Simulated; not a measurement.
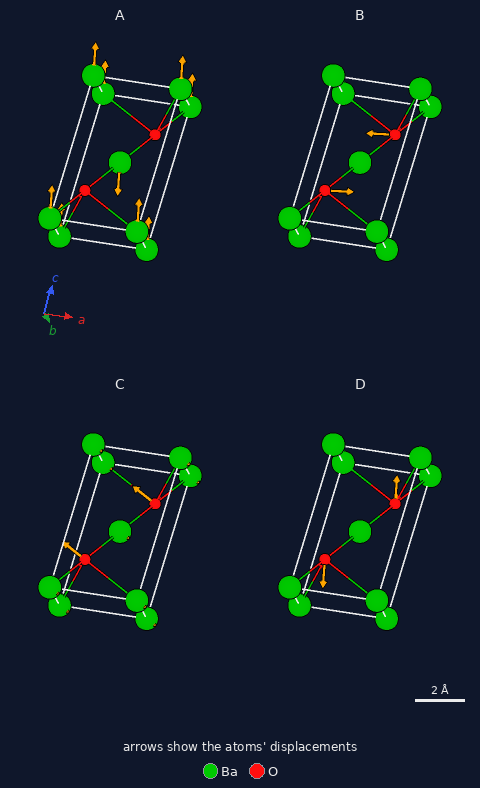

Four modes of solid BaO at the zone centre of a doubled cell, in no order (one member of each degenerate set). The orange arrows are the displacements of the atoms (eigenvector over the root of the mass), of arbitrary overall length and sign. A ball-and-stick model of the cell of the calculation, seen from a free direction.

Method: DFT PBE, scalar-relativistic, plane waves, PAW. Settings: plane-wave cutoff 420 eV; k-point mesh 12 × 12 × 8; occupations gaussian; smearing width 0.05 eV; no spin polarisation.

Frequencies are those without the non-analytic (LO–TO) term.

### Order them from the lowest to the highest frequency (imaginary ones first).

C (72 cm⁻¹), A (156 cm⁻¹), B (198 cm⁻¹), D (368 cm⁻¹). C, triply degenerate: The O sublattice moves against the Ba sublattice, along [3 −1 −1] of the drawn cell; it stretches short Ba–O bonds (2.79 Å); the kinetic energy is shared as O 90 %, Ba 10 %. A, non-degenerate: The O atoms stay at rest; all motion is along [1 1 −3] of the drawn cell; atoms of one kind move against one another, with no net shift of their sublattice. B, doubly degenerate: The Ba atoms stay at rest; all motion is along [2 −1 0] of the drawn cell; atoms of one kind move against one another, with no net shift of their sublattice; it stretches short Ba–O bonds (2.79 Å). D, non-degenerate: The Ba atoms stay at rest; all motion is along [1 1 −3] of the drawn cell; atoms of one kind move against one another, with no net shift of their sublattice.

The PBE phonon run behind this took 2.2 min of wall time on 2 threads of Intel Xeon Platinum 8488C (Sapphire Rapids), with a peak memory of 1.3 GiB. Command: `dft run input.yaml --threads 2 --pin off --max-ram 5120MiB --backend cpu --events-out ev --progress --plain --runs-dir out`. The host was shared, so the time is rough. The program was a development build.
